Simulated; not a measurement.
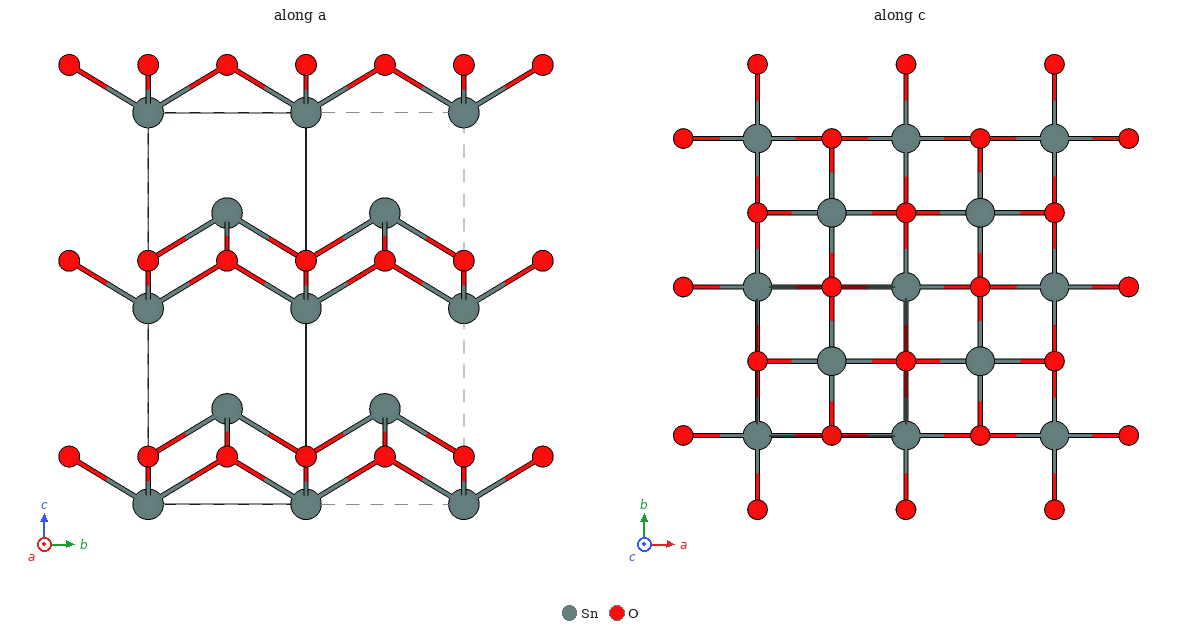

Structure drawing (ball-and-stick), viewed along the a axis and along the c axis. A block of 2×2×1 cells is shown, with one unit cell in solid outline. Some atoms of the next cells are drawn as well.

SnO, a = 3.84 Å, b = 3.84 Å, c = 9.52 Å, α = 90.00°, β = 90.00°, γ = 90.00°.

Run with DFT PBE+D3(BJ), scalar-relativistic, plane waves, PAW and these settings: a kinetic-energy cutoff of 420 eV, a 9×9×4 mesh of k-points, Gaussian smearing of 0.1 eV, no spin polarisation.

Question: Is the electronic structure metallic or gapped?

Answer: A semiconductor at this level, with a gap of 0.14 eV on the k-mesh (the true edges may lie between mesh points, so the gap can be somewhat smaller).

Question: What pressure does the calculation give for this cell?

Answer: The computed pressure is 0.1 GPa, close to zero.

It goes back to a structure based on an entry of the Crystallography Open Database. Earlier steps of the study, as a rule a relaxation of our own, may have changed the cell and positions, so they can lie some per cent off the listed ones. The program was used for an electronic-structure calculation on it.

A run of the PBE+D3(BJ) single point behind this (8 atoms in its input) took 34 s on one thread of Intel Xeon at 2.7 GHz, with a peak memory of 0.61 GiB. Command: `dft run input.yaml --threads 1 --pin off --max-ram 2560MiB --backend cpu --events-out ev --progress --plain --runs-dir out`. The host was shared with other jobs. The program was a development build.
